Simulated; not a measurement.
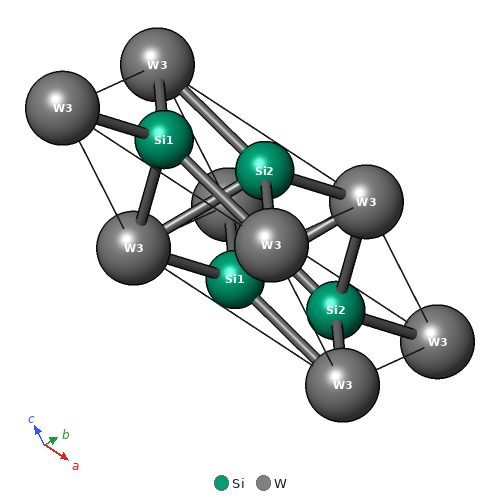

The system is Si2W (I4/mmm, No. 139; 3 atoms in the cell); the picture shows the reference structure. The cell is strained homogeneously, by one strain along x and y and another along z, with fractional coordinates fixed (x along [1 0 0], z along [0 0 1] of the conventional cell). First axis: strain along x and y. Second axis: strain along z. Grid: 5 × 5 points. Points are written as (first, second). All energies are given in meV/atom relative to the lowest grid point. Computed with DFT PBEsol, scalar-relativistic, plane waves, PAW. Settings: cutoff 420 eV, k-mesh 20×20×20, gaussian smearing 0.15 eV, no spin polarisation.

Its coordinates:

```yaml
crystal:
  lattice:
    - [-1.60125, 1.60125, 3.90787]
    - [1.60125, -1.60125, 3.90787]
    - [1.60125, 1.60125, -3.90787]
  atoms:
    - { symbol: Si, position: [0.33450, 0.33450, 0.00000] }
    - { symbol: Si, position: [0.66550, 0.66550, 0.00000] }
    - { symbol: W, position: [0.00000, 0.00000, 0.00000] }
```

Range: strain along x and y from −5.0 to 5.0 %; strain along z from −5.0 to 5.0 %.

Question: Predict the map.

Answer: The lowest grid point is at (0.0 %, 0.0 %). It is the only kind of minimum in the scanned range. The highest grid point, (−5.0 %, −5.0 %), lies 262 meV/atom above the lowest. Round the minimum the valley is somewhat tilted: raising strain along x and y shifts the best value of strain along z downwards (coupling k₁₂/√(k₁₁k₂₂) about 0.3).

| strain along z ↓, strain along x and y → | −5.0 | −2.5 | 0.0 | 2.5 | 5.0 |
| --- | --- | --- | --- | --- | --- |
| 5.0 | 134 | 59 | 50 | 96 | 187 |
| 2.5 | 123 | 34 | 14 | 51 | 135 |
| 0.0 | 136 | 32 | 0 | 28 | 104 |
| −2.5 | 180 | 60 | 16 | 34 | 102 |
| −5.0 | 262 | 126 | 68 | 75 | 134 |

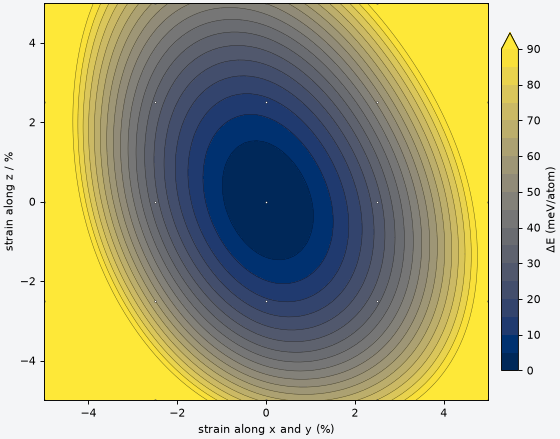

Drawn: filled contours, dots at the grid points, one colour for all values above the top of the scale. Between grid points the surface is interpolated.
